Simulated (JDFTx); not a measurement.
**A series of single points on Sc₂C**

System: Sc₂C (3 atoms in the cell).
Method: Kohn-Sham DFT of a periodic cell, PBE, PseudoDojo-SR-PBE-0.5-standard, no spin polarisation (JDFTx 1.7.0 (patched build)).

The 7 runs differ only in the geometry, by an even scaling of the cell at fixed fractional positions. The structure derives from a Materials Project entry.

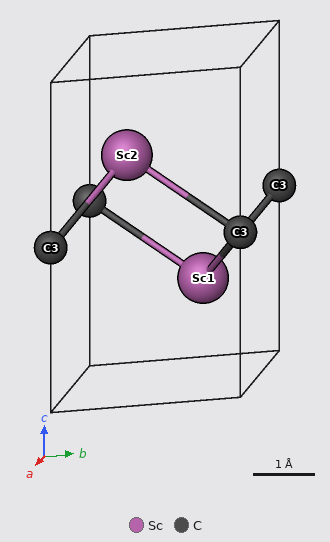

Figure 1. The structure of run 4 (ball-and-stick view of the cell of the calculation, seen slightly off an axis; atoms are numbered from 1 in the order of the input).

## Input of run 4
```
lattice \
    6.2981494370    -3.1490747184     0.0000000000 \
    0.0000000000     5.4543574093     0.0000000000 \
    0.0000000000     0.0000000000    10.6767034626
coords-type Lattice
ion Sc     0.3333333333     0.6666666667     0.2824363300 1
ion Sc     0.6666666667     0.3333333333     0.7175636700 1
ion C      0.0000000000     0.0000000000     0.5000000000 1

ion-species pseudo/Sc.upf
ion-species pseudo/C.upf
elec-cutoff 41
elec-ex-corr gga-PBE
kpoint-folding 9 9 5
elec-smearing Fermi 0.0018374661
elec-n-bands 19
electronic-SCF nIterations 100 energyDiffThreshold 1e-09
electronic-minimize nIterations 30 energyDiffThreshold 1e-7
forces-output-coords Cartesian

dump-name run.$VAR
dump End Ecomponents EigStats BandEigs Kpoints Forces Stress
```

Command:
```bash
jdftx -c 1 -i Sc2C.in -o Sc2C.out
```

Run 3 differs from it as follows:
```diff
-    6.2981494370    -3.1490747184     0.0000000000 \
-    0.0000000000     5.4543574093     0.0000000000 \
-    0.0000000000     0.0000000000    10.6767034626
+    6.2558787039    -3.1279393519     0.0000000000 \
+    0.0000000000     5.4177498806     0.0000000000 \
+    0.0000000000     0.0000000000    10.6050455756
```

## Results, with one run withheld

```tsv
run	volume per atom (Å³)	free energy per atom, from the lowest run given (meV)	pressure (GPa)
1	17.030	20.01	6.66
2	17.392	7.87	4.05
3	17.754	?	?
4	18.117	0.00	−0.49
5	18.479	3.29	−2.46
6	18.841	10.82	−4.24
7	19.204	22.19	−5.86
```

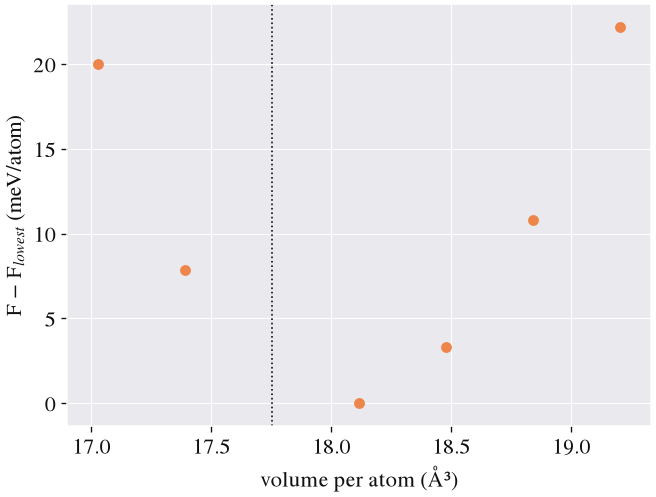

Figure 2. Free energy per atom of the runs given; the dotted line marks run 3.

Estimate the energy of run 3 from the others.

A cubic polynomial in V^(−2/3) (the Birch–Murnaghan form), fitted to the 6 runs given, misses them by at most 0.01 meV per atom. With x = V^(−2/3) − 0.14479 Å⁻², it reads F = 0.1198 − 765.15 x + 6.2777e+05 x² − 3.6549e+05 x³ (meV per atom). At run 3 it gives 1.37 meV per atom, and the run itself gives 1.37. The slope of the fit gives a pressure −dF/dV of 1.70 GPa there, and the run prints 1.67 GPa. The fit has its minimum at 18.037 Å³ per atom, where V d²F/dV² gives 105 GPa. Cell shape and fractional positions are held, so this is the stiffness under even scaling; the relaxed bulk modulus wasn't computed.

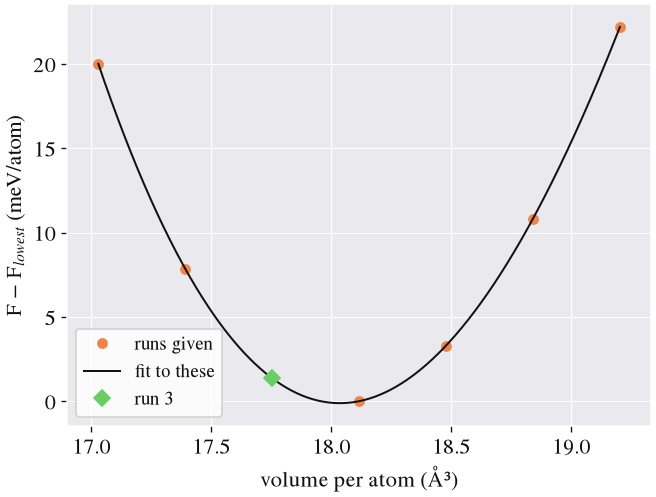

Figure 3. The fit and the withheld run.

## Some lines of the output (run 3)
```
[...]
unit cell volume = 359.435
     Etot =      -99.3248083460356099
        F =      -99.3256832951353630
	HOMO-LUMO gap: +0.000199
	Optical gap  : +0.006869 at state 20 ( [ +0.000000 +0.444444 +0.400000 ] spin 0 )
```

Time and hardware: 7 timed runs behind this (PBE equation of state; inputs of 3 atoms) needed 6.4 to 11 min of wall time each (median 9.8 min), on one thread of Arm Neoverse V1. The hosts were shared with other jobs, which can slow a run.
